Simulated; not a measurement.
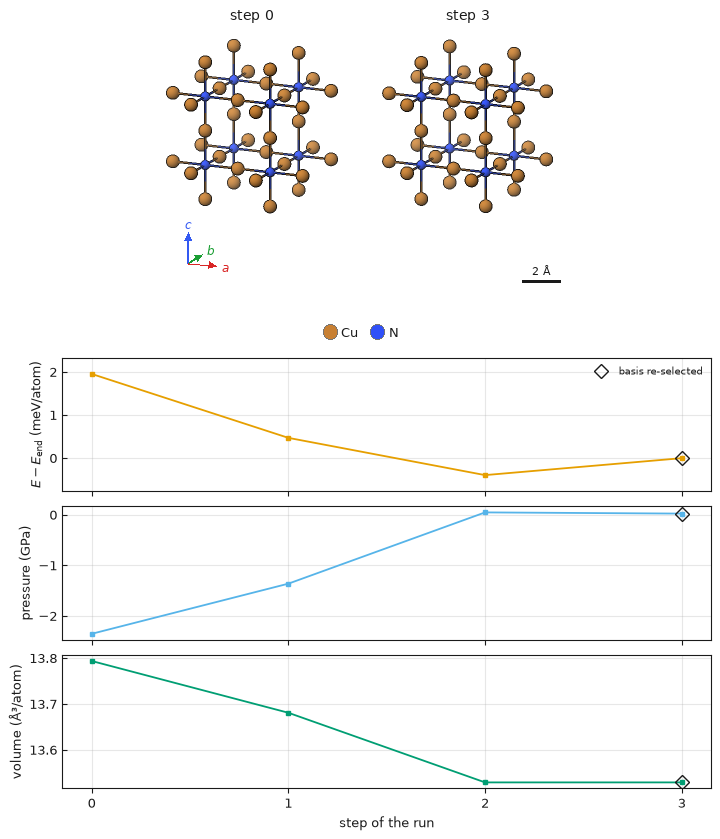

First and last geometry of a relaxation of a crystal of Cu3N (set up in Pm-3m), with the history of the run. The picture is a ball-and-stick view of the cell of the calculation, seen slightly off an axis.

Method: DFT PBE+D3(BJ), scalar-relativistic, plane waves, PAW. (plane-wave cutoff 420 eV; k-point mesh 8 × 8 × 8; occupations gaussian; smearing width 0.01 eV; no spin polarisation; cell and atoms relaxed; force threshold 0.02 eV/Å; at most 70 steps)

**Did the run converge, and what did it change?**

It converged. Over 2 accepted moves (3 points after the start) the energy falls by 2.0 meV per atom. All forces vanish by symmetry, so only the cell relaxes. The pressure goes from −2.35 to 0.03 GPa. The SCF was repeated once at an unchanged geometry on a basis and grid sized afresh for the cell, which shifted the energy by 0.4 meV per atom at most. No atom moves by more than 0.005 Å relative to the cell. The drawn cell changes as follows: a = b = c 3.807 → 3.782 Å (−0.6 %); the volume changes by −1.9 %. Some distances before and after: Cu–N 1.903 → 1.891 Å. The space group stays Pm-3m (No. 221). The run took 8 s on 2 threads of Intel(R) Xeon(R) 6975P-C (Granite Rapids), on a shared host, peak memory 0.51 GiB.
